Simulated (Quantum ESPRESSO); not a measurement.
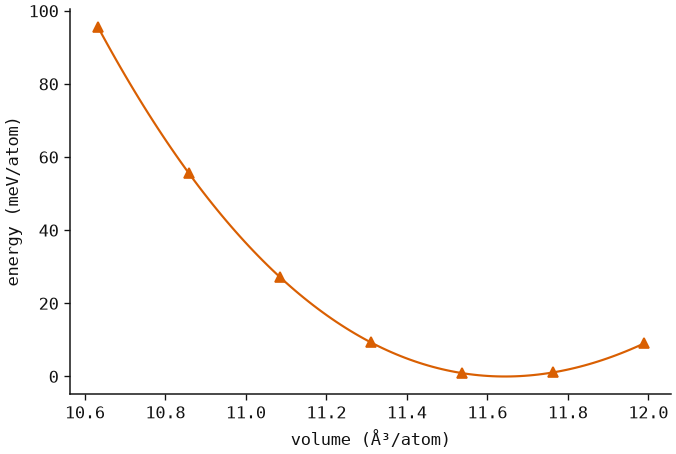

The figure shows the energy against volume for TaN, space group P6/mmm (No. 191).

Starting cell:
```cif
data_structure
_symmetry_space_group_name_H-M 'P 1'
_symmetry_Int_Tables_number 1
_cell_length_a 5.1910
_cell_length_b 5.1910
_cell_length_c 2.9080
_cell_angle_alpha 90.000
_cell_angle_beta 90.000
_cell_angle_gamma 120.000
_cell_volume 67.86
loop_
_atom_site_label
_atom_site_type_symbol
_atom_site_fract_x
_atom_site_fract_y
_atom_site_fract_z
_atom_site_occupancy
Ta1 Ta 0.66667 0.33333 0.50000 1
Ta2 Ta 0.33333 0.66667 0.50000 1
Ta3 Ta 0.00000 0.00000 0.00000 1
N1 N 0.00000 0.50000 0.00000 1
N2 N 0.50000 0.50000 0.00000 1
N3 N 0.50000 0.00000 0.00000 1
```

Computed with Quantum ESPRESSO 7.5: plane-wave DFT, no spin polarisation; energies at scaled volumes of the given cell, shape and fractions fixed, counted from the fit's minimum, third-order Birch-Murnaghan fit. Level: PBE.

k mesh 6×6×9; occupations Fermi–Dirac; smearing width 0.05 eV; potentials SG15 PBE 1.2; wave cutoff 1197 eV; density cutoff 4789 eV.

**Give the fitted equation-of-state parameters.**

A third-order Birch–Murnaghan fit gives V0 = 11.64 Å³/atom, B0 = 298 GPa and B′ = 4.2.

Note: the atomic fractions, and in a volume scan the shape, are frozen while scaling, which makes layered, chain and framework solids too stiff.

The computed values:

| volume (Å³/atom) | energy (meV/atom) |
| --- | --- |
| 10.63 | 95.67 |
| 10.86 | 55.61 |
| 11.08 | 27.20 |
| 11.31 | 9.32 |
| 11.54 | 0.93 |
| 11.76 | 1.12 |
| 11.99 | 9.05 |

The PBE equation of state behind this (6 atoms in its input) took 20 min (wall time) on 2 MPI ranks of Arm Neoverse V1. The command was `OMP_NUM_THREADS=1 mpirun -n 2 pw.x -nk 2 -in pw.in > pw.out`. The host was shared, so the time is rough.
